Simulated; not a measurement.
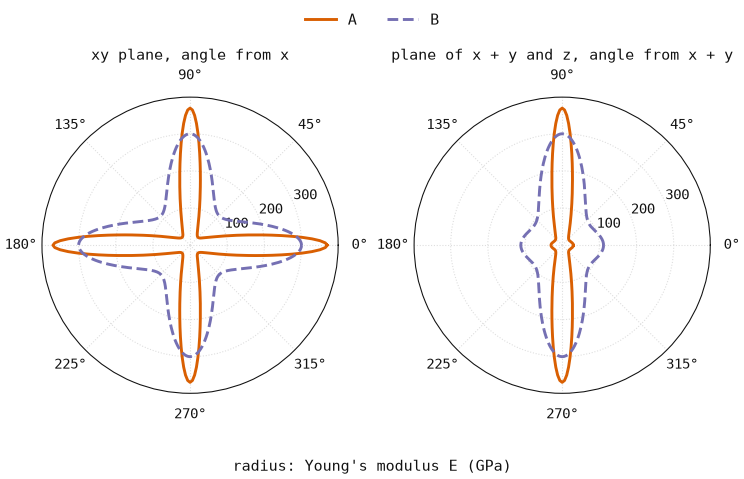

The figure compares two calculations of the directional Young's modulus. The first is for GeSe, space group Fm-3m (No. 225).

Cell as given: a = 3.659 Å, b = 3.659 Å, c = 3.659 Å, α = 60.00°, β = 60.00°, γ = 60.00°; 2 atoms.

Computed with an electronic-structure code: elastic stress-strain coefficients at zero temperature from small strains of the given cell, Voigt order xx yy zz yz xz xy, Cartesian axes of the cell vectors; plane waves with PAW datasets, Γ-centred k mesh. Level: PBEsol, no spin polarisation.

wave cutoff 420 eV; k mesh 14×14×14; occupations Fermi–Dirac; smearing width 0.15 eV; ions relaxed; strain amplitude 0.005.

In the second, the cell is expanded by 9.3 % in volume, to 18.93 Å³/atom. The second calculation uses k mesh 12×12×12, smearing width 0.0 eV and occupations fixed.

**Which of A and B is the second calculation, and what did the change do?**

B. The bulk modulus falls from 146.6 to 109.5 GPa (−25 %), the shear modulus rises from 42.7 to 63.3 GPa (+48 %), the least Young's modulus over all directions rises from 23.0 to 91.9 GPa (+300 %) and the largest falls from 368.8 to 299.8 GPa (−19 %). The shift of the bulk modulus amounts to a pressure derivative K′ = −d ln K/d ln V of 3.28.

For 17.32 Å³/atom, limits of the calculation: cell is a saddle point at the zone centre; metal sensitive to the k mesh.

For 18.93 Å³/atom, limits of the calculation: a crossing between the sampled k points may be missed; cell is a saddle point at the zone centre; gap may have closed between mesh points.

Of two timed runs behind this (PBEsol elastic-constant; inputs of 2 atoms), the shorter needed 19 s of wall time and the longer 62 s, on one thread of Intel Xeon 6975P-C (Granite Rapids). Launch command: `dft run input.yaml --threads 1 --pin off --max-ram 3072MiB --backend cpu --events-out ev --progress --plain --runs-dir out`. The hosts were shared with other jobs. The program was a development build.
